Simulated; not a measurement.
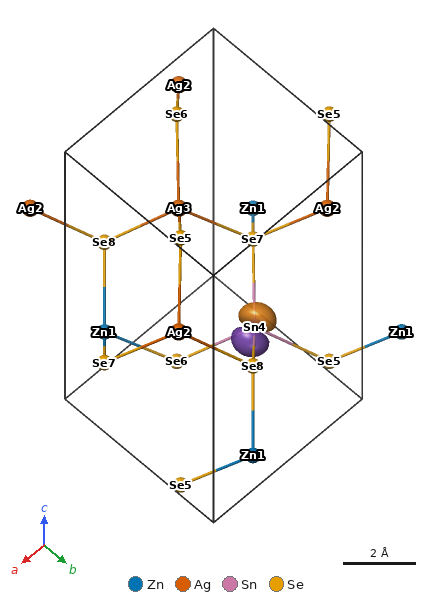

ZnAg2SnSe4: one atom of the 8-atom cell (and its periodic copies) was moved a little. Density after less density before, orange at +1 and purple at −1 e/Å³, seen along [111]; cell a = 5.92 Å, b = 5.92 Å, c = 7.54 Å, α = 113.11°, β = 113.11°, γ = 90.00°. The lobes lie largely inside the PAW sphere, where the density is a smoothed one.

Space group I-42m. The cell comes from a database of computed structures, not from a measurement.

These are results of DFT PBE, scalar-relativistic, plane waves, PAW, not measurements.

**Which atom moved, and which way?**

Sn4 moved towards the orange lobe, upwards in the picture. In the run the shift was 0.15 Å roughly along [−2 −1 1] in the axes of the cell drawn.

**What restoring force does the calculation give for this move?**

The force on it changes by 1.50 eV/Å along the move, against it: a stiffness of about 10 eV/Å² for this sublattice shift.

Cost: of two timed runs behind this (inputs of 8 atoms), the shorter needed 72 s of wall time and the longer 2.3 min, on 2 threads of Arm Neoverse V1. The hosts were shared, and the program was a development build.
